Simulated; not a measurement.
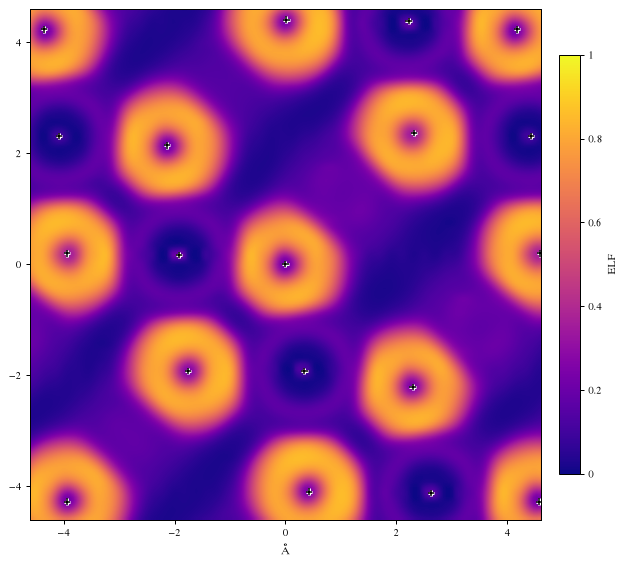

The electron localisation function on a plane through atoms (crosses mark nuclei in the plane).

The calculation used an electronic-structure code, DFT PBE, scalar-relativistic, plane waves, PAW.

Candidates:
A. Ga16SeO23 (cell with a defect), a = 7.64 Å, b = 7.76 Å, c = 8.52 Å, α = 72.52°, β = 75.43°, γ = 67.19°. 
B. Al16O23 (cell with a defect), a = 7.07 Å, b = 7.07 Å, c = 7.07 Å, α = 85.73°, β = 85.73°, γ = 85.73°. The program warned that a starting moment wasn't kept; spin-polarised, but the moments vanished.
C. ZrSiO4, a = 6.68 Å, b = 6.68 Å, c = 6.02 Å, α = 90.00°, β = 90.00°, γ = 90.00°. Space group I4₁/amd; a cell that goes back to a database of computed crystals (as listed there, or changed since), not necessarily the ambient phase.

### Which candidate gave the map?

Candidate A: Ga16SeO23 on the (110) plane of the calculation cell, which holds Ga and O. Ga–O (1.93 Å): the ELF peaks at about 0.85 in the valence shell of O, 0.6 Å from its nucleus, and is about 0.35 at the midpoint.

Wall times: PBE cell relaxation (12 atoms), 21 s on 8 threads of Arm Neoverse V2; PBE relaxation (2 runs, 39 to 40 atoms), 54 s to 2.5 min each on 8 threads of Arm Neoverse V1. The times give a sense of scale, and aren't a controlled comparison. The hosts were shared, so the times are rough. The program was a development build.
